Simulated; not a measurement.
Input

```
crystal:
  lattice:
    - [-5.4087942841, -3.1227688359, 5.7703877395]
    - [5.4087942841, -3.1227688359, 5.7703877395]
    - [0.0, 6.2455376718, 5.7703877395]
  atoms:
    - { symbol: Ni, position: [0.3320164449, 0.3336137046, 0.3340300552], spin: 2.0 }
    - { symbol: Hf, position: [0.3320157611, 0.0022095738, 0.6653899829] }
    - { symbol: Hf, position: [1.0005622308, 0.6650733617, 0.3339659787] }
    - { symbol: Hf, position: [0.6634659879, 0.0021578731, 0.3339908269] }
    - { symbol: Hf, position: [1.0005677109, 0.3336374559, 0.6654179399] }
    - { symbol: Hf, position: [0.332043568, 0.6650665063, 0.0025636567] }
    - { symbol: Hf, position: [0.9994529163, 0.0010261748, 0.0013811975] }
    - { symbol: Hf, position: [0.6646529519, 0.6662572266, 0.6666706373] }
    - { symbol: Hf, position: [0.6634766402, 0.3335846265, 0.0025866298] }
    - { symbol: S, position: [0.6925348557, 0.694162599, 0.3598866707] }
    - { symbol: S, position: [0.6925596277, 0.3594755286, 0.6945637457] }
    - { symbol: S, position: [0.3555005502, 0.0501605083, 0.3575012895] }
    - { symbol: S, position: [0.0485749163, 0.357123279, 0.3574927622] }
    - { symbol: S, position: [0.3578667126, 0.6941472487, 0.6945994817] }
    - { symbol: S, position: [0.69325793, 0.0273944449, 0.0277875817] }
    - { symbol: S, position: [0.3555189934, 0.3571230758, 0.0506112478] }
    - { symbol: S, position: [0.0257979143, 0.0274073557, 0.6952503271] }
    - { symbol: S, position: [0.0257975314, 0.6948649865, 0.0277906746] }
    - { symbol: S, position: [0.6154427508, 0.3101064347, 0.3105061619] }
    - { symbol: S, position: [0.6382206712, 0.9724190822, 0.6402290478] }
    - { symbol: S, position: [0.308496759, 0.6170129141, 0.3105439621] }
    - { symbol: S, position: [0.9714575799, 0.9730851994, 0.3081905956] }
    - { symbol: S, position: [0.3085253321, 0.3101262134, 0.6174563186] }
    - { symbol: S, position: [0.6382423044, 0.6398370592, 0.9728172582] }
    - { symbol: S, position: [0.3061794388, 0.9730734224, 0.9734890926] }
    - { symbol: S, position: [0.970797433, 0.6398401445, 0.6402233696] }
    - { symbol: S, position: [0.9714816128, 0.3077904754, 0.9734725839] }
  host:
    lattice:
      - [3.6058628561, 0.0, 0.0]
      - [-1.802931428, 3.1227688359, 0.0]
      - [0.0, 0.0, 5.7703877395]
    atoms:
      - { symbol: Hf, position: [0.0, 0.0, 0.0] }
      - { symbol: S, position: [0.6666666667, 0.3333333333, 0.7476059871] }
      - { symbol: S, position: [0.3333333333, 0.6666666667, 0.2523940129] }
basis:
  ecutwfc: 420
  xc_grid: 2
kpoints:
  mp_grid: { grid: [2, 2, 2], shift: [0.5, 0.5, 0.5] }
hamiltonian:
  xc: pbe
  dispersion: d3bj
scf:
  occupations: { method: gaussian, width: 0.01 }
output:
  forces: true
  stress: false
  eigenvalues: true
  populations: true
  charged_corrections:
    defect_position: [0.33333333, 0.33333333, 0.33333333]
    epsilon: [[42.1484, 0.0, 0.0], [0.0, 42.1484, 0.0], [0.0, 0.0, 6.4742]]
  write_density: true
  write_potential: true
  elf: true
  volumetric_format: npy
magnetization:
  spin_polarized: true
relax:
  adjacent_minimum: "off"
  f_tol: 0.025
  max_steps: 45
```

Launched as:

```sh
dft run input.yaml --threads 4 --pin off --max-ram 10240MiB --backend cpu --events-out ev --progress --plain --runs-dir out
```

The fields are those of the run's last geometry, not of the input's.

The program warned that a starting moment wasn't kept; spin-polarised, but the moments vanished.

These are results of DFT PBE+D3(BJ), scalar-relativistic, plane waves, PAW, not measurements.

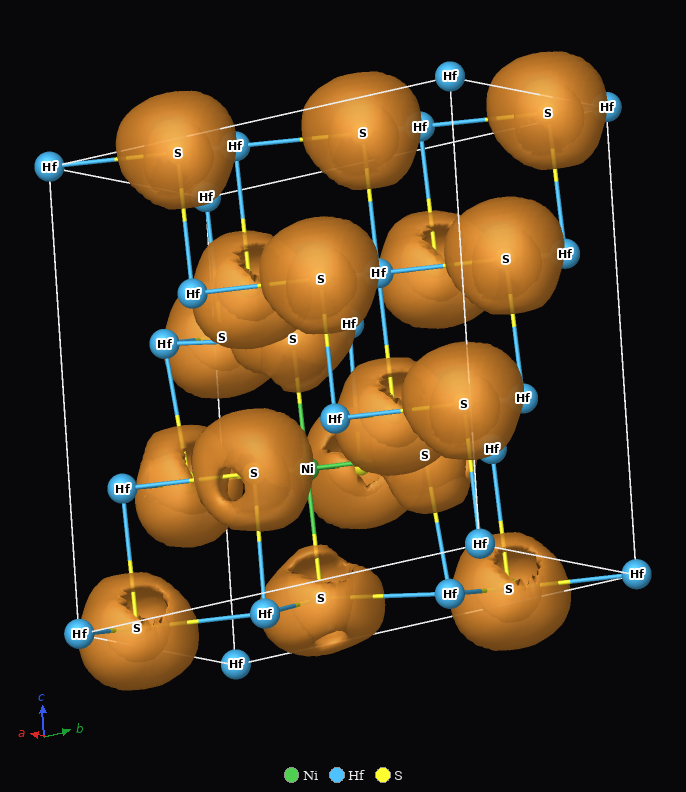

Hf₈NiS₁₈ (cell with a defect). Isosurface of the electron localisation function at 0.8 (orange), seen at an oblique angle. Only the valence region is drawn (cores and ρ < 0.01 e/Å³ removed). Sticks mark near contacts.

### What do the ELF domains correspond to?

The ELF exceeds this value in 18 regions wrapped around S (the valence shell of each), counted in one cell of 27 atoms. Regions shared between cells count once.

Values along some short contacts:
Ni–S (2.35 Å): the ELF peaks at about 0.85 in the valence shell of S, 0.9 Å from its nucleus, and is about 0.55 at the midpoint. Hf–S (2.54 Å): the ELF peaks at about 0.85 in the valence shell of S, 0.9 Å from its nucleus, and is about 0.40 at the midpoint.

### Does the calculation give a band gap?

It is gapped, with a Kohn–Sham gap of 0.62 eV at the computed k-points (the band edges may lie off the mesh, which would make the gap smaller).

The PBE+D3(BJ) relaxation behind this (27 atoms in its input) took 2.2 min of wall time on 4 threads of Arm Neoverse V2, with a peak memory of 2.6 GiB. The machine was shared, so the time is rough. The program was a development build.
